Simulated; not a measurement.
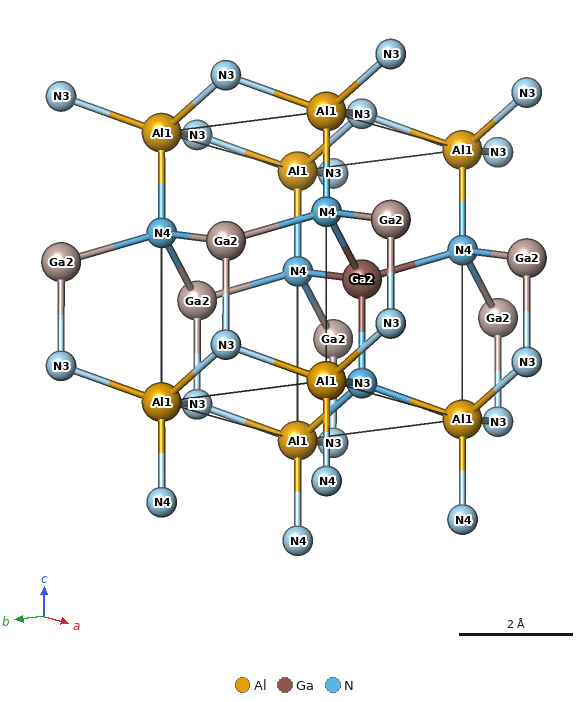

**Figure 1.** The structure as given in the input (ball-and-stick view of the cell of the calculation, seen at an oblique angle; neighbours outside the cell are drawn fainter; atoms are numbered from 1 in the order of the input). Near neighbours in the crystal (not all of them lie inside the picture): Al has 4 N at 1.89 to 1.91 Å; Ga has 4 N at 1.93 to 1.96 Å; N has 3 Al at 1.90 to 1.91 Å and 1 Ga at 1.96 Å; N has 1 Al at 1.89 Å and 3 Ga at 1.93 Å.

**What a change does: band-structure calculation on AlGaN₂**

System: AlGaN₂ (P1, 4 atoms in the cell).
Method of run 1: DFT, PBE, plane waves, PAW, no spin polarisation.

The structure derives from a Materials Project entry. The geometry comes from this level: r2SCAN (a point of a series of strains). Text and figures count atoms from 1; the logs count them from 0 in places.

The input, run 1:
```yaml
crystal:
  lattice:
    - [3.1434241449, 0.0138310662, 0.0]
    - [-1.5597340177, 2.7153696312, 0.0]
    - [0.0, 0.0, 5.0929817084]
  atoms:
    - { symbol: Al, position: [0.0003617942, -3.0071e-06, 0.9993336417] }
    - { symbol: Ga, position: [0.6661437841, 0.3333339218, 0.4973181477] }
    - { symbol: "N", position: [0.6653083885, 0.3333541444, 0.1121811687] }
    - { symbol: "N", position: [0.0015193666, -1.83924e-05, 0.627567052] }
kpoints:
  mp_grid: { grid: [12, 12, 6] }
  band_path:
    path:
      - [0.0, 0.0, 0.0]
      - [0.5, 0.0, 0.0]
      - [0.3333333333, 0.3333333333, 0.0]
      - [0.0, 0.0, 0.5]
      - [0.5, 0.0, 0.5]
      - [0.3333333333, 0.3333333333, 0.5]
    npoints: 1
hamiltonian:
  xc: pbe
scf:
  occupations: { method: fermi_dirac, width: 0.02 }
  n_extra_bands: 5
output:
  forces: true
  stress: true
  eigenvalues: true
```

Launched with:
```bash
dft run input.yaml --threads 4 --pin off --max-ram 3686MiB --backend cpu --events-out ev --progress --plain --runs-dir out
```

Hardware: 4 threads of Arm Neoverse N1, 16 GiB of memory available, shared host.

Output, shortened to warnings, some set-up lines, iterations and results (run 1):
```
Basis set: ecut = 420 eV, 841 PW (Γ), exchange–correlation on 48×48×72 points (8 copies of the dense FFT grid, shifted against one another)
Symmetry: 1 space group operations
k-points: 436 of 864 (time reversal used)
Initial density: superposition of atomic densities (neutral atoms: chi_scale 0, normalization atom), corrected by the library's trained network
[...]
SCF iter   1: F=—  HF=-5092.114080 eV  |F-HF|=—  |Δ(HF+E_count)|=         —  Δρ=1.83e-3  dr2=3.35e-3  ethr=1.77e-3  ⟨swp⟩=6.0  Hψ=40118  notcnv=0
SCF iter   2: F=—  HF=-5092.113692 eV  |F-HF|=—  |Δ(HF+E_count)|=   3.88e-4  Δρ=8.63e-4  dr2=5.89e-4  ethr=1.29e-5  ⟨swp⟩=2.4  Hψ=16289  notcnv=0  defer=436
SCF iter   3: F=—  HF=-5092.113638 eV  |F-HF|=—  |Δ(HF+E_count)|=   5.42e-5  Δρ=3.01e-4  dr2=8.14e-5  ethr=2.26e-6  ⟨swp⟩=2.0  Hψ=13711  notcnv=0  defer=436
SCF iter   4: F=—  HF=-5092.113464 eV  |F-HF|=—  |Δ(HF+E_count)|=   1.74e-4  Δρ=1.11e-4  dr2=1.81e-6  ethr=3.13e-7  ⟨swp⟩=2.0  Hψ=12532  notcnv=0  defer=436
SCF iter   5: F=-5092.113465 eV  HF=-5092.113465 eV  |F-HF|=2.25e-8  |Δ(HF+E_count)|=   1.36e-6  Δρ=1.55e-5  dr2=8.70e-8  ethr=6.95e-9  ⟨swp⟩=2.4  Hψ=13315  notcnv=0  …
SCF iter   6: F=-5092.113465 eV  HF=-5092.113465 eV  |F-HF|=7.71e-9  |Δ(HF+E_count)|=   1.80e-8  Δρ=5.27e-6  dr2=8.71e-9  ethr=3.35e-10  ⟨swp⟩=5.1  Hψ=35064  notcnv=0
SCF 1 converged in 6 iterations: F = -5092.113465 eV  dr2 = 8.71e-9
NSCF: frozen V_eff on 6 k-points
SCF converged after 6 iterations
Free energy (F): -5092.113465 eV
Harris-Foulkes:  -5092.113465 eV  (|F-HF|=7.71e-9)
Internal energy: -5092.113465 eV  (E = F + TS)
E sigma→0 (E₀):  -5092.113465 eV
Fermi energy:    10.040584 eV
--- Per-component energies (eV) ---
  E_band       = 3.112512
  E_kinetic    = 406.983595
  E_local      = -2558.179317  (includes V_loc(G=0)·N_el)
  E_nonlocal   = 529.901444
  E_hartree    = 1163.688348
  E_xc         = -230.808739
  E_vxc        = -242.347080  (∫ρ·V_xc dr)
  E_paw        = -2715.524010  (= ΣΔE_a)
  E_vpaw       = -460.625182  (= ΣTr[D̂ρ^β])
  E_aug_tail   = 0.000151  (compensation charges beyond the density's cutoff)
  E_ewald      = -1688.174938
  E_smearing   = -0.000000  (= −TS)
  E_closure    = 0.000000  (closes the sum)
  Σ components = -5092.113465   (vs F -5092.113465, Δ=0.00e0)
--- Forces (eV/Å), atoms counted from 1 ---
  atom   1  Al     0.00429937     0.00001850     0.01492775
  atom   2  Ga    -0.00296373    -0.00000497    -0.02155603
  atom   3  N     -0.00549699     0.00001826    -0.07169513
  atom   4  N      0.00416174    -0.00003181     0.07829631
  max |Σ_I F_I| component: 2.71e-5 eV/Å
--- Stress (GPa, compression-positive) ---
        5.448616      -1.028650      -0.017998
       -1.028650       5.470547       0.000263
       -0.017996       0.000200       5.430639
  P = ⅓ Tr σ = 5.4499 GPa (54.499 kbar)
```

For run 2 the input was changed thus:
```diff
-  xc: pbe
+  xc: r2scan
-  occupations: { method: fermi_dirac, width: 0.02 }
+  occupations: { method: fixed }
```

How does run 2 compare with run 1?

The total energies belong to different methods, so their difference says nothing on which is more stable or more accurate. The gap on the mesh goes from 2.87 to 3.37 eV. The pressure goes from 5.45 to 0.00 GPa. The largest force goes from 0.078 to 0.001 eV/Å. The functional changes from PBE to r2SCAN. The SCF takes 8 iterations against 6. The default cutoff goes from 420 to 500 eV with the change. The plane waves at Γ go from 841 to 1099. On the same kind of shared host run 2 took about 2.1 times as long.

Output, shortened to warnings, some set-up lines, iterations and results (run 2):
```
Basis set: ecut = 500 eV, 1099 PW (Γ), exchange–correlation on 96×96×160 points (64 copies of the dense FFT grid, shifted against one another)
Symmetry: 1 space group operations
k-points: 436 of 864 (time reversal used)
Initial density: superposition of atomic densities (neutral atoms: chi_scale 0, normalization atom), corrected by the library's trained network
[...]
SCF iter   1: F=—  HF=-5104.740483 eV  |F-HF|=—  |Δ(HF+E_count)|=         —  Δρ=9.92e-3  dr2=2.61e-2  dr2_τ=2.49e-1  ethr=1.77e-3  ⟨swp⟩=4.6  Hψ=33628  notcnv=0  defer=1217
SCF iter   2: F=—  HF=-5104.840276 eV  |F-HF|=—  |Δ(HF+E_count)|=   9.98e-2  Δρ=4.51e-3  dr2=5.55e-3  dr2_τ=2.18e-4  ethr=1.00e-4  ⟨swp⟩=3.0  Hψ=18491  notcnv=0  defer=1301
SCF iter   3: F=—  HF=-5104.839923 eV  |F-HF|=—  |Δ(HF+E_count)|=   3.53e-4  Δρ=2.81e-3  dr2=1.37e-3  dr2_τ=1.07e-4  ethr=2.14e-5  ⟨swp⟩=2.0  Hψ=13317  notcnv=0  defer=1308
SCF iter   4: F=—  HF=-5104.839837 eV  |F-HF|=—  |Δ(HF+E_count)|=   8.59e-5  Δρ=5.98e-4  dr2=1.51e-4  dr2_τ=4.40e-5  ethr=5.28e-6  ⟨swp⟩=3.0  Hψ=13639  notcnv=0  defer=1308
SCF iter   5: F=—  HF=-5104.839817 eV  |F-HF|=—  |Δ(HF+E_count)|=   1.96e-5  Δρ=1.64e-4  dr2=1.13e-5  dr2_τ=1.42e-6  ethr=5.82e-7  ⟨swp⟩=2.0  Hψ=12077  notcnv=0  defer=1019
SCF iter   6: F=—  HF=-5104.839815 eV  |F-HF|=—  |Δ(HF+E_count)|=   1.60e-6  Δρ=5.55e-5  dr2=9.63e-7  dr2_τ=1.65e-7  ethr=4.34e-8  ⟨swp⟩=2.0  Hψ=11157  notcnv=0  defer=436
SCF iter   7: F=—  HF=-5104.839815 eV  |F-HF|=—  |Δ(HF+E_count)|=   8.22e-9  Δρ=2.38e-5  dr2=1.59e-7  dr2_τ=7.70e-9  ethr=3.70e-9  ⟨swp⟩=2.0  Hψ=10069  notcnv=0  defer=436
SCF iter   8: F=-5104.839815 eV  HF=-5104.839815 eV  |F-HF|=5.12e-10  |Δ(HF+E_count)|=   2.18e-8  Δρ=3.76e-6  dr2=2.06e-9  dr2_τ=1.20e-10  ethr=3.85e-10  ⟨swp⟩=8.8  Hψ=39380  …
SCF 1 converged in 8 iterations: F = -5104.839815 eV  dr2 = 2.06e-9
NSCF: frozen V_eff on 6 k-points
SCF converged after 8 iterations
Free energy (F): -5104.839815 eV
Harris-Foulkes:  -5104.839815 eV  (|F-HF|=5.12e-10)
Internal energy: -5104.839815 eV  (E = F + TS)
E sigma→0 (E₀):  -5104.839815 eV
Fermi energy:    8.345522 eV
--- Per-component energies (eV) ---
  E_band       = -11.357859
  E_kinetic    = 407.707515
  E_local      = -2562.461401  (includes V_loc(G=0)·N_el)
  E_nonlocal   = 530.728971
  E_hartree    = 1168.573729
  E_xc         = -220.678195
  E_vxc        = -262.878690  (∫ρ·V_xc dr)
  E_paw        = -2739.763181  (= ΣΔE_a)
  E_vpaw       = -475.846435  (= ΣTr[D̂ρ^β])
  E_aug_tail   = -0.000009  (compensation charges beyond the density's cutoff)
  E_vtau       = 14.245844  (kinetic-family band-sum trace: ∫τ·v_τ [+ j·A + Jᵃ·Aᵃ] dr)
  E_ewald      = -1688.174938
  E_core_change = -0.772307  (= ΣΔE_core)
  E_smearing   = -0.000000  (= −TS)
  E_closure    = -0.000000  (closes the sum)
  Σ components = -5104.839815   (vs F -5104.839815, Δ=0.00e0)
--- Forces (eV/Å), atoms counted from 1 ---
  atom   1  Al     0.00075074     0.00000555    -0.00065679
  atom   2  Ga     0.00051536     0.00002815     0.00086813
  atom   3  N     -0.00103679     0.00002267    -0.00026039
  atom   4  N     -0.00023662    -0.00005739     0.00011402
  max |Σ_I F_I| component: 6.50e-5 eV/Å
--- Stress (GPa, compression-positive) ---
       -0.013052      -1.098475      -0.018728
       -1.098476       0.010633       0.000249
       -0.018731       0.000368      -0.005187
  P = ⅓ Tr σ = -0.0025 GPa (-0.025 kbar)
```

The two runs side by side:

| quantity | run 1 | run 2 |
| --- | --- | --- |
| outcome | converged | converged |
| free energy per atom (eV) | −1273.0284 | −1276.2100 |
| gap on the mesh (eV) | 2.87 | 3.37 |
| pressure (GPa) | 5.45 | 0.00 |
| largest force (eV/Å) | 0.078 | 0.001 |
| SCF iterations | 6 | 8 |
| irreducible k-points | 436 | 436 |
| plane waves at Γ | 841 | 1099 |
| wall time (shared host) | 16 s | 35 s |

For run 1: The cell is under a pressure of 5.4 GPa at this level, so it is not at its volume of zero pressure.
